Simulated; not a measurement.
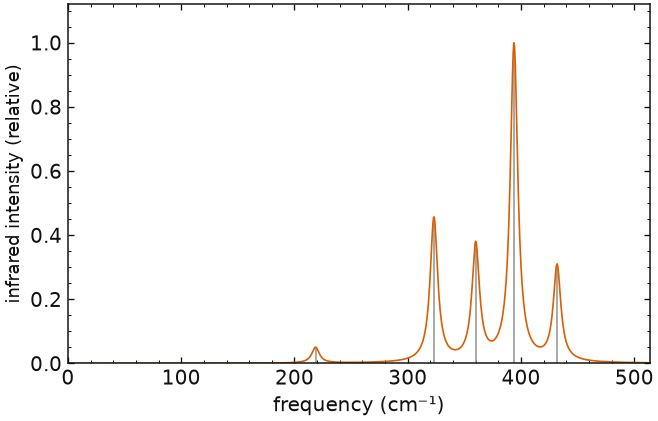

The picture above shows the infrared spectrum of the zone-centre phonons for MgO₂, space group Pa-3 (No. 205). Lines are broadened by Lorentzians of 8 cm⁻¹ full width; the spectrum is scaled to its strongest line. These are zero-field (TO) frequencies; inactive modes don't show.

Structure:
```xyz
12
Lattice="4.8954 0.0000 0.0000 0.0000 4.8954 0.0000 0.0000 0.0000 4.8954" Properties=species:S:1:pos:R:3 pbc="T T T"
Mg    0.0000    2.4477    2.4477
Mg    2.4477    2.4477    0.0000
Mg    2.4477    0.0000    2.4477
Mg    0.0000    0.0000    0.0000
O     2.0145    0.4333    4.4622
O     0.4333    4.4622    2.0145
O     4.4622    2.0145    0.4333
O     2.8810    2.8810    2.8810
O     2.0145    2.0145    2.0145
O     0.4333    2.8810    4.4622
O     4.4622    0.4333    2.8810
O     2.8810    4.4622    0.4333
```

How it was computed, with an electronic-structure code: infrared-active and silent optical phonons at the zone centre of an insulator with atoms at rest in the given cell, intensity summed over the level, zero macroscopic field, imaginary frequencies are negative; PAW. Level: PBE, no spin polarisation.

wave cutoff 420 eV; k mesh 6×6×6; occupations fixed; pressure 0 GPa.

Question: Which are the strongest infrared lines?

Answer: The strongest infrared line is at 393.8 cm⁻¹, followed by 323.1 (45 % of it), 360.0 (36 % of it) and 431.8 (30 % of it).

The PBE phonon run behind this took 19 min of wall time on one thread of Intel Xeon at 2.5 GHz (Skylake/Cascade Lake), with a peak memory of 2.1 GiB. Command: `dft run input.yaml --threads 1 --pin off --max-ram 2560MiB --backend cpu --events-out ev --progress --plain --runs-dir out`. The host was shared with other jobs. The program was a development build.
